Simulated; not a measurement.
GaIr: several calculations on one system

Part 1: Relaxation

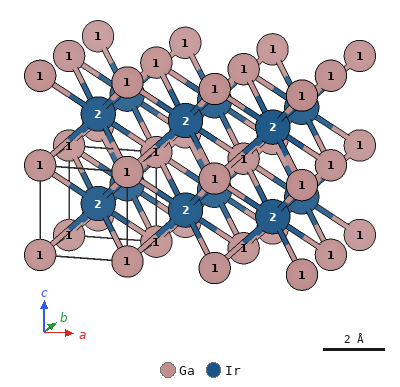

Starting structure of solid GaIr (set up in Pm-3m). The picture is a ball-and-stick view of the cell of the calculation, repeated 3 × 2 × 2 with one cell outlined, seen slightly off an axis.

Case: relaxed at -3 GPa.

Level of theory: DFT r2SCAN, scalar-relativistic, plane waves, PAW.

The input:
```yaml
crystal:
  lattice:
    - [3.0549645002, 0.0, 0.0]
    - [0.0, 3.0549645002, 0.0]
    - [0.0, 0.0, 3.0549645002]
  atoms:
    - { symbol: Ga, position: [0.0, 0.0, 0.0] }
    - { symbol: Ir, position: [0.5, 0.5, 0.5] }
basis:
  ecutwfc: 500
kpoints:
  mp_grid: { grid: [14, 14, 14] }
hamiltonian:
  xc: r2scan
scf:
  occupations: { method: gaussian, width: 0.1 }
output:
  forces: true
  stress: true
  eigenvalues: true
relax:
  adjacent_minimum: "off"
  f_tol: 0.008
  max_steps: 50
  cell: { stress_tol: 0.08, p_target: -3.0 }
```

Run as
```bash
dft run input.yaml --threads 1 --pin off --max-ram 2560MiB --backend cpu --events-out ev --progress --plain --runs-dir out
```

**Predict the outcome.**

No atom moves by more than 0.005 Å relative to the cell. Cell: a = b = c 3.055 → 3.039 Å (−0.5 %). Volume −1.6 %. Among the contacts that change: Ga1–Ir2 2.646 → 2.632 Å. The space group stays Pm-3m (No. 221). The energy falls by 13.1 meV per cell of the calculation in 3 accepted moves (4 points after the start). With the target pressure of -3 GPa, the enthalpy E + pV changes by −4.9 meV per cell of the calculation. All forces vanish by symmetry, so only the cell relaxes. Pressure: −6.45 GPa at the start and −3.01 GPa at the end. At 1 point the geometry stayed and the basis and grid were re-selected for the new cell (energy shift of 0.3 meV per cell of the calculation at most each time). The run took 21 s on 1 thread of Intel(R) Xeon(R) 6975P-C (Granite Rapids), with other jobs on the host, peak memory 0.5 GiB.

Part 2: Relaxation

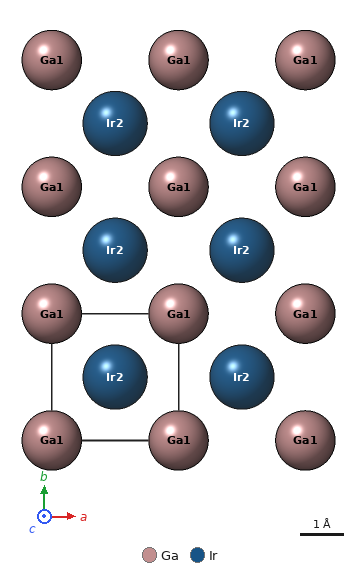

Starting structure of crystalline GaIr (set up in Pm-3m). The picture is a spheres-only view of the cell of the calculation, repeated 2 × 3 × 1 with one cell outlined, seen along the c axis.

Computed with DFT r2SCAN, scalar-relativistic, plane waves, PAW.

Input
```yaml
crystal:
  lattice:
    - [3.004, 0.0, 0.0]
    - [0.0, 3.004, 0.0]
    - [0.0, 0.0, 3.004]
  atoms:
    - { symbol: Ga, position: [0.0, 0.0, 0.0] }
    - { symbol: Ir, position: [0.5, 0.5, 0.5] }
basis:
  ecutwfc: 500
kpoints:
  mp_grid: { grid: [14, 14, 14] }
hamiltonian:
  xc: r2scan
scf:
  occupations: { method: gaussian, width: 0.1 }
output:
  forces: true
  stress: true
  eigenvalues: true
  write_density: true
  write_potential: true
  elf: true
  volumetric_format: npy
relax:
  adjacent_minimum: "off"
  f_tol: 0.005
  max_steps: 80
  cell: { stress_tol: 0.05 }
```

Command:
```bash
dft run input.yaml --threads 1 --pin off --max-ram 2560MiB --backend cpu --events-out ev --progress --plain --runs-dir out
```

### Predict the outcome.

The atoms keep their places relative to the cell (all moves are under 0.005 Å). Cell: a = b = c 3.004 → 3.026 Å (+0.7 %). Volume +2.2 %. Near-neighbour distances that change, for instance: Ga1–Ir2 2.602 → 2.621 Å. The space group stays Pm-3m (No. 221). Over 3 accepted moves (4 points after the start) the energy falls by 5.3 meV per atom. All forces vanish by symmetry, so only the cell relaxes. The pressure goes from 5.68 to 0.02 GPa. The SCF was repeated once at an unchanged geometry on a basis and grid sized afresh for the cell, which shifted the energy by 0.2 meV per atom at most.

Part 3: A change

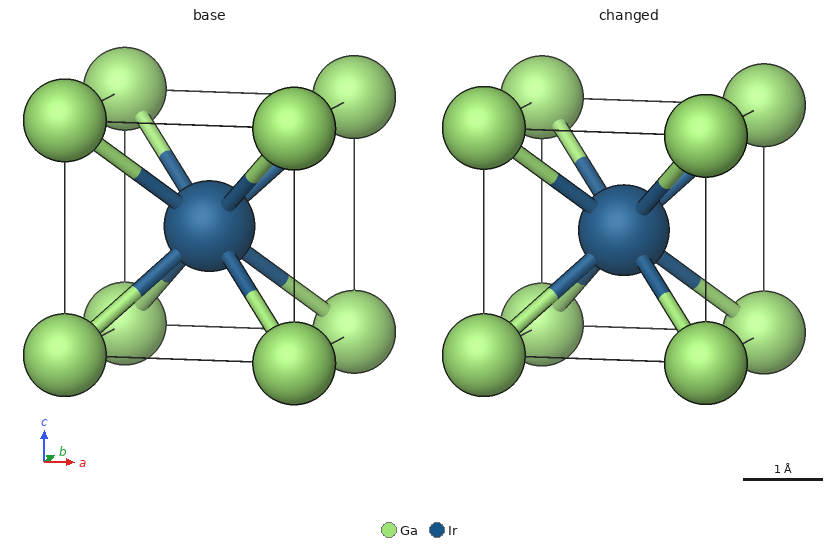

Left: a crystal of GaIr (set up in Pm-3m). Right: the same structure after one change, at the same scale. A ball-and-stick model of the cell of the calculation, seen slightly off an axis.

Theory: DFT r2SCAN, scalar-relativistic, plane waves, PAW. (plane-wave cutoff 500 eV; k-point mesh 14 × 14 × 14; occupations gaussian; smearing width 0.1 eV; no spin polarisation)

The crystal is put under a hydrostatic pressure of 30 GPa. Cell and atoms are relaxed at that pressure.

And its effect?

Cell: a = b = c 3.026 → 2.930 Å (−3.2 %). Volume −9.2 %. No atom moves by more than 0.005 Å relative to the cell. Near-neighbour distances before and after: Ga–Ir 2.621 → 2.537 Å. The space group stays Pm-3m (No. 221). Energy change: +109 meV per atom. Pressure: 0.0 GPa before, 30.0 GPa after.

Part 4: Series

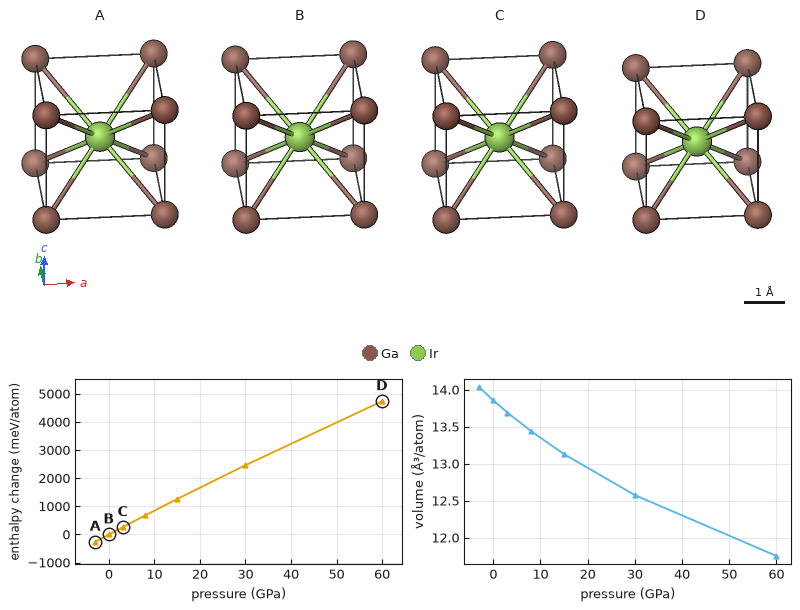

Members of a series of calculations on crystalline GaIr (set up in Pm-3m), marked on the first curve. The picture is a ball-and-stick view of the cell of the calculation, seen from a free direction.

The calculation used DFT r2SCAN, scalar-relativistic, plane waves, PAW. (plane-wave cutoff 500 eV; k-point mesh 14 × 14 × 14; occupations gaussian; smearing width 0.1 eV; no spin polarisation)

Describe the series.

Answer. The structure is relaxed at several pressures. A (pressure −3.0 GPa): enthalpy change −261 meV/atom, volume 14.03 Å³ per atom. B (pressure 0.0 GPa): enthalpy change 0.0 meV/atom, volume 13.86 Å³ per atom. C (pressure 3.0 GPa): enthalpy change 258 meV/atom, volume 13.69 Å³ per atom. D (pressure 60.0 GPa): enthalpy change 4737 meV/atom, volume 11.75 Å³ per atom. The rest compares A with D. The volume changes by −16.2 %, with a = b = c 3.039 → 2.865 Å (−5.7 %). Some distances before and after: Ga–Ir 2.632 → 2.481 Å.
